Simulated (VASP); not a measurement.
The cell of CsCaF3 in space group Pm-3m. The cell is taken from a cell listed in the Materials Project, as set up for an electronic-structure calculation.

```cif
data_structure
_symmetry_space_group_name_H-M 'Pm-3m'
_symmetry_Int_Tables_number 221
_cell_length_a 4.5205
_cell_length_b 4.5205
_cell_length_c 4.5205
_cell_angle_alpha 90.000
_cell_angle_beta 90.000
_cell_angle_gamma 90.000
_cell_volume 92.38
loop_
_atom_site_label
_atom_site_type_symbol
_atom_site_symmetry_multiplicity
_atom_site_Wyckoff_symbol
_atom_site_fract_x
_atom_site_fract_y
_atom_site_fract_z
_atom_site_occupancy
Cs1 Cs 1 a 0.00000 0.00000 0.00000 1
Ca1 Ca 1 b 0.50000 0.50000 0.50000 1
F1 F 3 c 0.50000 0.50000 0.00000 1
```

At each point the valence sum V of a Ca2+ ion is computed from the anions within 5 Å (s = exp((R0 − d)/b), R0 fitted to published crystal structures with b = 0.37 Å; R0: Ca2+–F 1.845 Å). Points too close to the other cations are excluded (2.9 Å from Cs). The other Ca2+ ions are ignored. This is an empirical screen for pathways, not an energy calculation.

**Along which directions could Ca2+ move by this screen (counting the regions that come within 0.6 Å of a Ca site)?**

No path opens below 1.4 v.u. These are grid estimates, good to about 0.1 v.u.

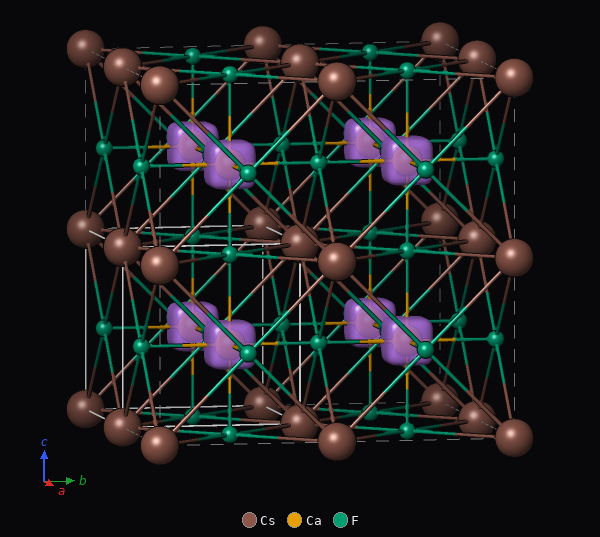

Bond-valence mismatch map for Ca2+ in CsCaF3 (Pm-3m, No. 221): the purple surface encloses the points where |V − 2| < 0.8 v.u. (2×2×2 cells, view from a free direction). Pale faces close the region where the drawn box cuts it.

**What is the valence sum at the Ca sites themselves?**

1.95 v.u., against the formal 2.

Timing: the PBE single point behind this (5 atoms in its input) took 39 s of wall time on one MPI rank of Intel Xeon Platinum 8488C (Sapphire Rapids). The command was `mpirun -np 1 vasp_std > vasp.out`. The host was shared with other jobs.
